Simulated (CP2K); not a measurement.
# Mg (Magnesium) (P6_3/mmc) in CP2K: equation of state

Aim: energy against volume of Mg (Magnesium) in PBE, for its equilibrium volume and stiffness.

Program: CP2K 2026.2. These are calculated values, not measurements. Logs are shortened: lines on timing, memory, paths and dates and some standing lists are left out, and cuts for length are marked.

## 1. The crystal as given

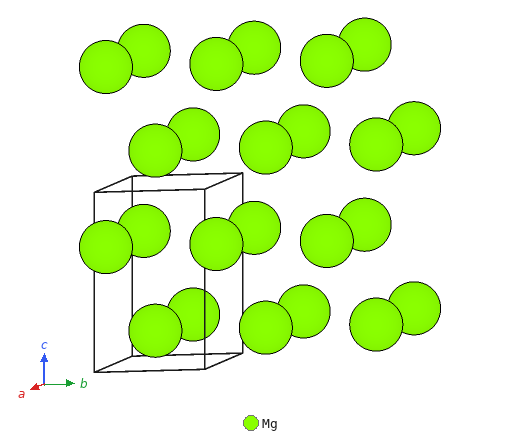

The structure, seen slightly off an axis (magnesium green).

## 2. Single point, PBE, 23.24 Å³/atom

File mg_eos.inp:

```
&GLOBAL
  PROJECT mg_eos
  RUN_TYPE ENERGY_FORCE
  PRINT_LEVEL LOW
&END GLOBAL
&FORCE_EVAL
  METHOD QS
  STRESS_TENSOR ANALYTICAL
  &DFT
    BASIS_SET_FILE_NAME BASIS_MOLOPT_UZH
    POTENTIAL_FILE_NAME POTENTIAL_UZH
    &MGRID
      CUTOFF 1400
      REL_CUTOFF 60
      NGRIDS 4
    &END MGRID
    &QS
      METHOD GPW
      EPS_DEFAULT 1.0E-10
    &END QS
    &KPOINTS
      SCHEME MONKHORST-PACK 10 10 5
      GAMMA_CENTERED T
      SYMMETRY T
      SYMMETRY_BACKEND SPGLIB
    &END KPOINTS
    &SCF
      SCF_GUESS ATOMIC
      EPS_SCF 1.0E-6
      MAX_SCF 100
      ADDED_MOS 10
      CHOLESKY OFF
      EPS_EIGVAL 1.0E-7
      &DIAGONALIZATION ON
        ALGORITHM STANDARD
      &END DIAGONALIZATION
      &MIXING ON
        METHOD BROYDEN_MIXING
        ALPHA 0.4
        BETA 1.5
        NBUFFER 8
      &END MIXING
      &SMEAR ON
        METHOD FERMI_DIRAC
        ELECTRONIC_TEMPERATURE [K] 580.226
      &END SMEAR
    &END SCF
    &XC
      &XC_FUNCTIONAL PBE
      &END XC_FUNCTIONAL
    &END XC
    &PRINT
      &KPOINTS ON
      &END KPOINTS
      &MULLIKEN ON
      &END MULLIKEN
      &MO ON
        ENERGIES T
        OCCUPATION_NUMBERS T
        &EACH
          QS_SCF 0
        &END EACH
        ADD_LAST NUMERIC
      &END MO
    &END PRINT
  &END DFT
  &SUBSYS
    &CELL
      A 3.2093000000 0.0000000000 0.0000000000
      B -1.6046500000 2.7793353284 0.0000000000
      C 0.0000000000 0.0000000000 5.2103000000
      PERIODIC XYZ
    &END CELL
    &COORD
      SCALED
      Mg  0.6666666667 0.3333333333 0.7500000000
      Mg  0.3333333333 0.6666666667 0.2500000000
    &END COORD
    &KIND Mg
      BASIS_SET TZVP-MOLOPT-PBE-GTH-q10
      POTENTIAL GTH-PBE-q10
    &END KIND
    &PRINT
      &ATOMIC_COORDINATES ON
      &END ATOMIC_COORDINATES
      &CELL ON
      &END CELL
      &SYMMETRY ON
      &END SYMMETRY
    &END PRINT
  &END SUBSYS
  &PRINT
    &FORCES ON
    &END FORCES
    &STRESS_TENSOR ON
    &END STRESS_TENSOR
  &END PRINT
&END FORCE_EVAL
```

Potentials or basis: POTENTIAL_UZH Mg GTH-PBE-q10; TZVP-MOLOPT-PBE-GTH basis.

Command:

```bash
$ OMP_NUM_THREADS=1 cp2k.psmp -i mg_eos.inp -o mg_eos.out
```

mg_eos.out:

```text

 CP2K| version string:                                       CP2K version 2026.2
 CP2K| Input file name                                                mg_eos.inp

 GLOBAL| Force Environment number                                              1
 GLOBAL| Basis set file name                                    BASIS_MOLOPT_UZH
 GLOBAL| Potential file name                                       POTENTIAL_UZH
 GLOBAL| MM Potential file name                                     MM_POTENTIAL
 GLOBAL| Coordinate file name                                      __STD_INPUT__
 GLOBAL| Method name                                                        CP2K
 GLOBAL| Project name                                                     mg_eos
 GLOBAL| Run type                                                   ENERGY_FORCE
 GLOBAL| FFT library                                                       FFTW3
[... 6 lines left out ...]
 GLOBAL| Total number of message passing processes                             1
 GLOBAL| Number of threads for this process                                    1
 GLOBAL| CPU model name                                                  UNKNOWN

 CELL| Volume [angstrom^3]:                                            46.474422
 CELL| Vector a [angstrom]:       3.209     0.000     0.000   |a| =     3.209300
 CELL| Vector b [angstrom]:      -1.605     2.779     0.000   |b| =     3.209300
 CELL| Vector c [angstrom]:       0.000     0.000     5.210   |c| =     5.210300
 CELL| Angle (b,c), alpha [degree]:                                    90.000000
 CELL| Angle (a,c), beta  [degree]:                                    90.000000
 CELL| Angle (a,b), gamma [degree]:                                   120.000000
 CELL| Numerically orthorhombic:                                              NO
 CELL| Periodicity                                                           XYZ

 CELL_REF| Volume [angstrom^3]:                                        46.474422
 CELL_REF| Vector a [angstrom     3.209     0.000     0.000   |a| =     3.209300
 CELL_REF| Vector b [angstrom    -1.605     2.779     0.000   |b| =     3.209300
 CELL_REF| Vector c [angstrom     0.000     0.000     5.210   |c| =     5.210300
 CELL_REF| Angle (b,c), alpha [degree]:                                90.000000
 CELL_REF| Angle (a,c), beta  [degree]:                                90.000000
 CELL_REF| Angle (a,b), gamma [degree]:                               120.000000
 CELL_REF| Numerically orthorhombic:                                          NO
 CELL_REF| Periodicity                                                       XYZ
[... 9 lines left out ...]
 TOTAL NUMBERS AND MAXIMUM NUMBERS

  Total number of            - Atomic kinds:                                   1
                             - Atoms:                                          2
                             - Shell sets:                                     2
                             - Shells:                                        12
                             - Primitive Cartesian functions:                 14
                             - Cartesian basis functions:                     20
                             - Spherical basis functions:                     20

  Maximum angular momentum of- Orbital basis functions:                        1
                             - Local part of the GTH pseudopotential:          2
                             - Non-local part of the GTH pseudopotential:      1

 MODULE QUICKSTEP: ATOMIC COORDINATES IN ANGSTROM

   Atom Kind Element         X             Y             Z       Z(eff)     Mass
      1    1 Mg   12      1.604650      0.926445      3.907725  10.0000  24.3050
      2    1 Mg   12     -0.000000      1.852890      1.302575  10.0000  24.3050

 Crystal Symmetry Information
       International Symbol:                                            P6_3/mmc
       Point Group Symbol:                                                 6/mmm
       Schoenflies Symbol:                                                 D6h^4
       Number of Symmetry Operations:                                         24

 SCF PARAMETERS         Density guess:                                    ATOMIC
[... 9 lines left out ...]
                        --------------------------------------------------------
                        level_shift [a.u.]:                             0.000000
                        added MOs                                        10    0
                        --------------------------------------------------------
                        Mixing method:                            BROYDEN_MIXING
                                                charge density mixing in g-space
                        --------------------------------------------------------
                        Smear method:                                FERMI_DIRAC
                        Electronic temperature [K]:                        580.2
                        Electronic temperature [a.u.]:                  1.84E-03
                        Accuracy threshold:                             1.00E-10
                        --------------------------------------------------------
                        No outer SCF

 *******************************************************************************
                                    Kpoints
 *******************************************************************************
 BRILLOUIN| K-point scheme                                        Monkhorst-Pack
[... 13 lines left out ...]
 BRILLOUIN|     5           0.02400       -0.40000       -0.30000       -0.20000
 BRILLOUIN|     6           0.01200       -0.40000       -0.30000        0.00000
[... 32 lines left out ...]
 BRILLOUIN|    39           0.00200        0.00000        0.00000        0.00000
 BRILLOUIN|    40           0.01200        0.00000        0.50000       -0.40000
 [... further k-points ...]
 *******************************************************************************

 Extrapolation method: initial_guess

 Number of electrons:                                                         20
 Number of occupied orbitals:                                                 10
 Number of molecular orbitals:                                                20

 Number of orbital functions:                                                 20
 Number of independent orbital functions:                                     20

 SCF WAVEFUNCTION OPTIMIZATION

  Step     Update method      Time    Convergence         Total energy    Change
  ------------------------------------------------------------------------------
     1 NoMix/Diag. 0.40E+00    1.5     0.42979331      -126.9071652822 -1.27E+02
     2 Broy./Diag. 0.40E+00    1.9     0.00228382      -126.5399777944  3.67E-01
     3 Broy./Diag. 0.40E+00    1.9     0.00530816      -126.7774851164 -2.38E-01
     4 Broy./Diag. 0.40E+00    1.9     0.00212296      -126.7185170152  5.90E-02
     5 Broy./Diag. 0.40E+00    1.9     0.00054290      -126.6578162087  6.07E-02
     6 Broy./Diag. 0.40E+00    1.9     0.00031328      -126.6473707681  1.04E-02
     7 Broy./Diag. 0.40E+00    1.9     0.00003525      -126.6451292167  2.24E-03
     8 Broy./Diag. 0.40E+00    2.0     0.00006672      -126.6452437852 -1.15E-04
     9 Broy./Diag. 0.40E+00    2.0     0.00000721      -126.6452725618 -2.88E-05
    10 Broy./Diag. 0.40E+00    2.0     0.00000563      -126.6452802812 -7.72E-06
    11 Broy./Diag. 0.40E+00    1.9     0.00000053      -126.6453003037 -2.00E-05

  *** SCF run converged in    11 steps ***

  Electronic density on regular grids:        -19.9999999686        0.0000000314
  Core density on regular grids:               19.9999999999       -0.0000000001
  Total charge density on r-space grids:        0.0000000313
  Total charge density g-space grids:           0.0000000313

  Overlap energy of the core charge distribution:               0.00000000000000
  Self energy of the core charge distribution:               -292.80135319118625
  Core Hamiltonian energy:                                     86.48758752569179
  Hartree energy:                                              96.87958495049409
  Exchange-correlation energy:                                -17.21071624791433
  Electronic entropic energy:                                  -0.00040334027774
  Fermi energy:                                                 0.18945958854532

  Total energy:                                              -126.64530030369892
  Total energy (extrapolated to T->0):                       -126.64509863356004

 MO| EIGENVALUES AND OCCUPATION NUMBERS FOR K POINT 1
 MO|
 MO|  Index      Eigenvalue [a.u.]        Eigenvalue [eV]             Occupation
 MO|      1              -2.606830             -70.935444               2.000000
 MO|      2              -2.606824             -70.935276               2.000000
 MO|      3              -1.386339             -37.724193               2.000000
 MO|      4              -1.386291             -37.722890               2.000000
 MO|      5              -1.385916             -37.712688               2.000000
 MO|      6              -1.385826             -37.710239               2.000000
[... 246 lines left out ...]
 MO|     19               2.491252              67.790417               0.000000
 MO|     20               2.565952              69.823113               0.000000
 MO| Sum:                                                              20.000000
 MO| E(Fermi):            0.189460 a.u.          5.155458 eV
 MO| Band gap:            0.110075 a.u.          2.995289 eV

 MO| EIGENVALUES AND OCCUPATION NUMBERS FOR K POINT 11
 MO|
 MO|  Index      Eigenvalue [a.u.]        Eigenvalue [eV]             Occupation
 MO|      1              -2.606855             -70.936138               2.000000
 MO|      2              -2.606819             -70.935157               2.000000
 MO|      3              -1.386333             -37.724047               2.000000
 MO|      4              -1.386166             -37.719488               2.000000
 MO|      5              -1.385921             -37.712819               2.000000
 MO|      6              -1.385722             -37.707401               2.000000
[... 64 lines left out ...]
 MO|     19               2.459446              66.924932               0.000000
 MO|     20               2.520851              68.595839               0.000000
 MO| Sum:                                                              20.000000
 MO| E(Fermi):            0.189460 a.u.          5.155458 eV
 MO| Band gap:            0.187562 a.u.          5.103814 eV

 MO| EIGENVALUES AND OCCUPATION NUMBERS FOR K POINT 14
 MO|
 MO|  Index      Eigenvalue [a.u.]        Eigenvalue [eV]             Occupation
 MO|      1              -2.606863             -70.936351               2.000000
 MO|      2              -2.606821             -70.935207               2.000000
 MO|      3              -1.386260             -37.722040               2.000000
 MO|      4              -1.386091             -37.717443               2.000000
 MO|      5              -1.385925             -37.712940               2.000000
 MO|      6              -1.385728             -37.707580               2.000000
[... 12 lines left out ...]
 MO|     19               2.457459              66.870869               0.000000
 MO|     20               2.580145              70.209303               0.000000
 MO| Sum:                                                              20.000000
 MO| E(Fermi):            0.189460 a.u.          5.155458 eV

 [... the levels of further k-points ...]

 !-----------------------------------------------------------------------------!
                     Mulliken Population Analysis

 #  Atom  Element  Kind  Atomic population                           Net charge
       1     Mg       1         10.000000                             -0.000000
       2     Mg       1         10.000000                             -0.000000
 # Total charge                             20.000000                 -0.000000

 !-----------------------------------------------------------------------------!

 ENERGY| Total FORCE_EVAL ( QS ) energy [hartree]           -126.645300239710579

 FORCES| Atomic forces [hartree/bohr]
 FORCES|   Atom     x               y               z               |f|
 FORCES|      1 -9.80361368E-07  5.62286366E-07 -2.71652093E-08   1.13049207E-06
 FORCES|      2  9.80361360E-07 -5.62286444E-07  2.71652246E-08   1.13049210E-06
 FORCES| Sum    -7.50498423E-15 -7.77827023E-14  1.52787355E-14
 FORCES| Total atomic force                                       7.96235727E-14

 STRESS| Analytical stress tensor [bar]
 STRESS|                        x                   y                   z
 STRESS|      x        1.08955667040E+03  -2.96998300684E+02  -7.62167636200E-07
 STRESS|      y       -2.96998300684E+02   7.46219901130E+02   4.57443142698E-07
 STRESS|      z       -7.62167636200E-07   4.57443142698E-07   1.80678247801E+04
 STRESS| 1/3 Trace                                             6.63453378389E+03
 STRESS| Determinant                                           1.30962980179E+10

 STRESS| Eigenvectors and eigenvalues of the analytical stress tensor [bar]
 STRESS|                        1                   2                   3
 STRESS| Eigenvalues   5.74845978036E+02   1.26093059350E+03   1.80678247801E+04
 STRESS|      x           0.499785358285      0.866149291776     -0.000000000045
 STRESS|      y           0.866149291776     -0.499785358285      0.000000000027
 STRESS|      z          -0.000000000001      0.000000000053      1.000000000000
```

Wall time 25 s (1 thread of Arm Neoverse V1, shared host); peak memory 0.58 GiB.

What came out:

```
Free energy            : -3446.1939 eV
Pressure               : 0.7 GPa
Band gap on the k mesh : none (metal or under the smearing width)
```

Caveat: the basis of atomic orbitals isn't converged, which shifts pressures, moduli and gaps.

## 3. Single point, PBE, 22.77 Å³/atom (volume scaled by 0.98)

Changes to mg_eos.inp since step 2:

```diff
@@ -11,2 +11,3 @@
     POTENTIAL_FILE_NAME POTENTIAL_UZH
+    WFN_RESTART_FILE_NAME previous-RESTART.kp
     &MGRID
@@ -27,3 +28,3 @@
     &SCF
-      SCF_GUESS ATOMIC
+      SCF_GUESS RESTART
       EPS_SCF 1.0E-6
@@ -68,5 +69,5 @@
     &CELL
-      A 3.2093000000 0.0000000000 0.0000000000
-      B -1.6046500000 2.7793353284 0.0000000000
-      C 0.0000000000 0.0000000000 5.2103000000
+      A 3.1877604248 0.0000000000 0.0000000000
+      B -1.5938802124 2.7606815091 0.0000000000
+      C 0.0000000000 0.0000000000 5.1753304900
       PERIODIC XYZ
```

Potentials or basis: POTENTIAL_UZH Mg GTH-PBE-q10; TZVP-MOLOPT-PBE-GTH basis.

Command:

```bash
$ OMP_NUM_THREADS=1 cp2k.psmp -i mg_eos.inp -o mg_eos.out
```

Wall time 17 s (1 thread of Arm Neoverse V1, shared host); peak memory 0.52 GiB.

It converged, with:

| Item | Value |
| --- | --- |
| Free energy | -3446.1899 eV |
| Pressure | 1.4 GPa |
| Band gap on the k mesh | none (metal or under the smearing width) |

Caveat: the basis of atomic orbitals isn't converged, which shifts pressures, moduli and gaps.

## 4. Single point, PBE, 23.70 Å³/atom (volume scaled by 1.02)

Changes to mg_eos.inp since step 3:

```diff
@@ -69,5 +69,5 @@
     &CELL
-      A 3.1877604248 0.0000000000 0.0000000000
-      B -1.5938802124 2.7606815091 0.0000000000
-      C 0.0000000000 0.0000000000 5.1753304900
+      A 3.2305542618 0.0000000000 0.0000000000
+      B -1.6152771309 2.7977420591 0.0000000000
+      C 0.0000000000 0.0000000000 5.2448063036
       PERIODIC XYZ
```

Command:

```bash
$ OMP_NUM_THREADS=1 cp2k.psmp -i mg_eos.inp -o mg_eos.out
```

Run time: 16 s. Hardware: 1 thread of Arm Neoverse V1, shared host; peak memory 0.55 GiB.

Results (log left out):

- Free energy: -3446.1957 eV
- Pressure: 0.0 GPa
- Band gap on the k mesh: none (metal or under the smearing width)

Caveat: the basis of atomic orbitals isn't converged, which shifts pressures, moduli and gaps.

[end of part 1 of 2]
